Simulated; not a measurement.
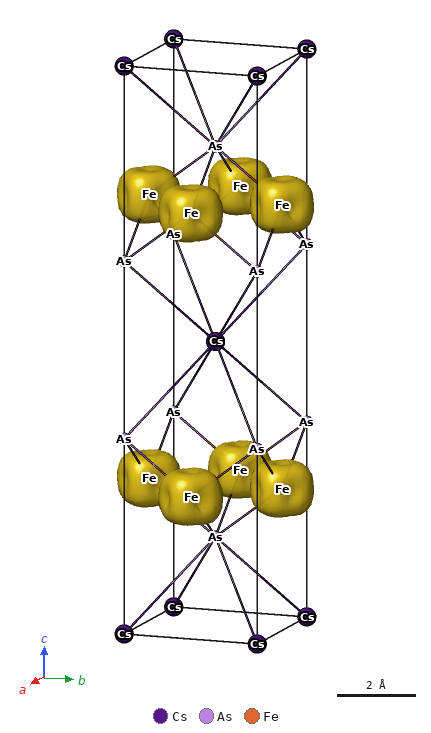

The picture shows: CsFe2As2. Isosurfaces of the spin density at +0.08 (yellow) and −0.08 e/Å³ (cyan), seen slightly off an axis. Sticks mark near contacts.

Space group I4/mmm; a cell that goes back to a database of computed crystals (as listed there, or changed since), not necessarily the ambient phase; spin-polarised.

Theory: Kohn-Sham DFT of a periodic cell, PBEsol, built-in PAW.

> Which atoms carry the moments, and with what signs?

The largest spin moments sit on Fe: +0.9 μB (×4) in one cell of 10 atoms, with smaller moments on other sites: As (up to −0.06 μB): parallel moments (a ferromagnetic arrangement) in this solution. The cell of the calculation (5 atoms) carries 1.6 μB of net spin moment. Only one sign reaches the isovalue.

Time and hardware: the PBEsol cell relaxation behind this (5 atoms in its input) took 9.2 min on 2 threads of Arm Neoverse N1, with a peak memory of 1 GiB. The host was shared with other jobs. The program was a development build.
